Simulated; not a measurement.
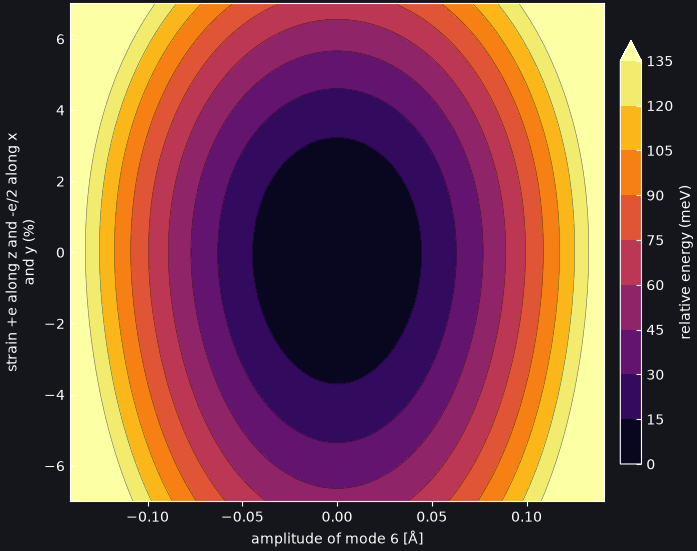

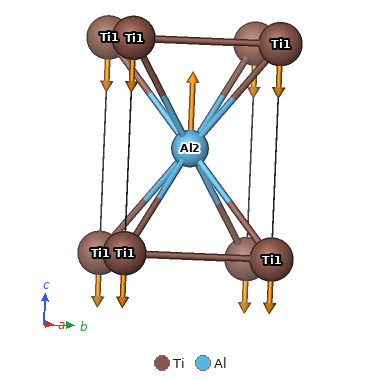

Energy landscape of TiAl (P4/mmm, No. 123; 2 atoms in the cell). The energy is mapped over a normal mode and a strain (zone-centre modes of the 2-atom cell of this scan) (x along [1 0 0], y along [0 1 0], z along [0 0 1] of the conventional cell). Coordinates scanned: (1) amplitude of mode 6 (311 cm⁻¹), largest displacement in the unstrained cell; (2) strain +e along z and -e/2 along x and y. Nothing is relaxed (the pattern is fixed in fractional coordinates). Grid: 7 × 7 points; 28 points were computed and 21 follow by symmetry. Points are written as (first, second). Energies: meV per cell, counted from the lowest grid point. The calculation used DFT PBEsol, scalar-relativistic, plane waves, PAW. Settings: cutoff 520 eV, k-mesh 16×16×12 in the order of the run's cell vectors, gaussian smearing 0.15 eV, no spin polarisation.

The picture shows filled contours, one colour for all values above the top of the scale. Between grid points the surface is interpolated. The second picture is the structure at the lowest point

What does the map say about the system?

The lowest grid point is at (0.000 Å, 0.00 %). No other kind of well shows on this grid. The highest grid point, (−0.141 Å, 7.00 %), lies 215 meV above the lowest.

The values on the grid:

| second ↓, first → | −0.141 | −0.094 | −0.047 | 0.000 | 0.047 | 0.094 | 0.141 |
| --- | --- | --- | --- | --- | --- | --- | --- |
| 7.00 | 215 | 132 | 84 | 69 | 84 | 132 | 215 |
| 4.67 | 179 | 96 | 47 | 31 | 47 | 96 | 179 |
| 2.33 | 159 | 74 | 24 | 8 | 24 | 74 | 159 |
| 0.00 | 153 | 67 | 17 | 0 | 17 | 67 | 153 |
| −2.33 | 158 | 73 | 23 | 6 | 23 | 73 | 158 |
| −4.67 | 173 | 89 | 40 | 23 | 40 | 89 | 173 |
| −7.00 | 196 | 115 | 66 | 50 | 66 | 115 | 196 |

Each point was launched as `dft run input.yaml --threads 1 --pin off --max-ram 2048MiB --backend cpu --events-out ev --progress --plain --runs-dir out`. The whole map (28 points run) took 12 min on 1 thread of Arm Neoverse N1, with other jobs on the host.

PAW datasets: the set soft_1.
